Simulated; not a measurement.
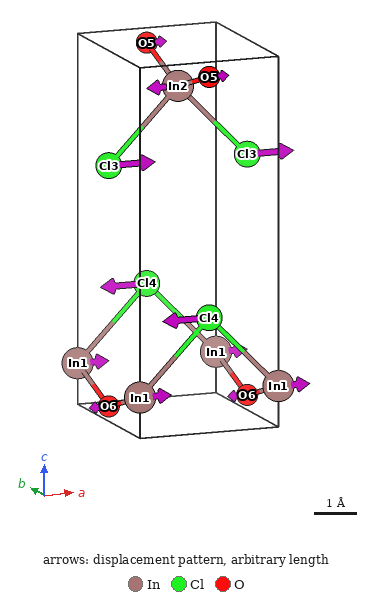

One vibrational mode of a crystal of InClO at the zone centre. Displacements are drawn as purple arrows; their common scale and sign are arbitrary. A ball-and-stick model of the cell of the calculation, seen slightly off an axis.

Theory: DFT PBE, scalar-relativistic, plane waves, PAW. (plane-wave cutoff 420 eV; k-point mesh 8 × 8 × 4; occupations fixed; no spin polarisation)

Frequencies are those without the non-analytic (LO–TO) term.

Question: Give the symmetry, activity and frequency of this mode.

Answer: This is the B₂g mode at 162 cm⁻¹, optical level 7 of 15, counted from below, Raman-active by symmetry. All motion is along a; atoms of one kind move against one another, with no net shift of any sublattice; the kinetic energy is shared as Cl 50 %, In 47 %, O 3 %.

The PBE phonon run behind this took 3.9 min (wall time) on 4 threads (processor not recorded). The program was a development build.
